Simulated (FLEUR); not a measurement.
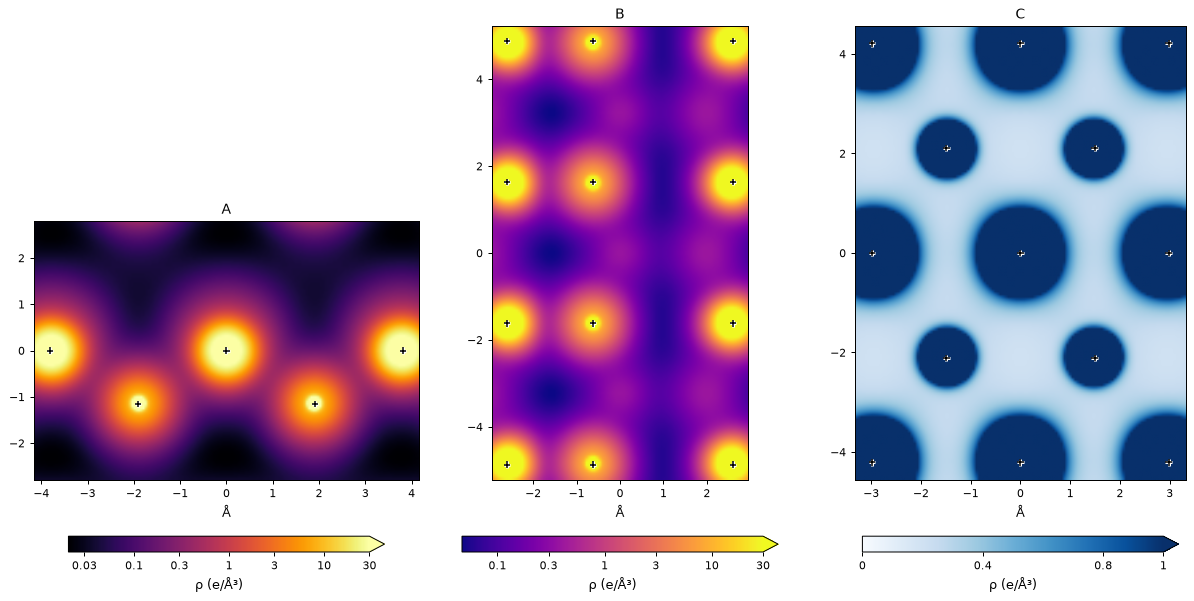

The electron density of 3 systems, each on a plane through atoms (crosses mark nuclei in the plane).

Theory: FLEUR MaX-R8.1 (later development tree), Kohn-Sham DFT of a periodic cell, PBEsol, all-electron.

System 1: ZnO, the (11̄0) plane of the conventional cell. Space group P6₃mc.

```yaml
crystal:
  lattice:
    - [3.24931, 0.00000, 0.00000]
    - [-1.62465, 2.81398, 0.00000]
    - [0.00000, 0.00000, 5.20571]
  atoms:
    - { symbol: Zn, position: [0.66667, 0.33333, 0.00000] }
    - { symbol: Zn, position: [0.33333, 0.66667, 0.50000] }
    - { symbol: O, position: [0.33333, 0.66667, 0.87901] }
    - { symbol: O, position: [0.66667, 0.33333, 0.37901] }
```

System 2: SnO, the (100) plane of the conventional cell. Space group P4/nmm; a structure from a database of computed crystals, not necessarily the ambient phase.

```cif
data_structure
_symmetry_space_group_name_H-M 'P 1'
_symmetry_Int_Tables_number 1
_cell_length_a 3.8137
_cell_length_b 3.8137
_cell_length_c 4.8869
_cell_angle_alpha 90.000
_cell_angle_beta 90.000
_cell_angle_gamma 90.000
_cell_volume 71.08
loop_
_atom_site_label
_atom_site_type_symbol
_atom_site_fract_x
_atom_site_fract_y
_atom_site_fract_z
_atom_site_occupancy
Sn1 Sn 0.50000 0.00000 0.76463 1
Sn2 Sn 0.00000 0.50000 0.23537 1
O1 O 0.00000 0.00000 0.00000 1
O2 O 0.50000 0.50000 0.00000 1
```

System 3: AlRh, the (11̄0) plane of the conventional cell. Space group Pm-3m; a structure from a database of computed crystals, not necessarily the ambient phase.

> Which map belongs to which system?

Panel A is system 2, SnO: the plane holds Sn and O. Sn–O (2.23 Å): the density is about 0.47 e/Å³ at the midpoint. Panel B is system 1, ZnO: the plane holds Zn and O. Zn–O (1.97 Å): ρ is about 0.6 e/Å³ halfway. Panel C is system 3, AlRh: the plane holds Rh and Al. Al–Rh (2.58 Å): ρ at the midpoint is about 0.36 e/Å³, with its minimum of 0.28 e/Å³ about 0.9 Å from Al.

Cost: 3 timed runs behind this (PBEsol single point; inputs of 2 to 4 atoms) took 60 to 90 s of wall time each, on 1 to 4 threads or MPI ranks of various Arm Neoverse and Intel Xeon processors. Launch command of the longest: `inpgen -f crystal.txt -profile fastHighL; mpirun -n 4 fleur_MPI -pe_per_kpt 1`. The hosts were shared with other jobs, which can slow a run.
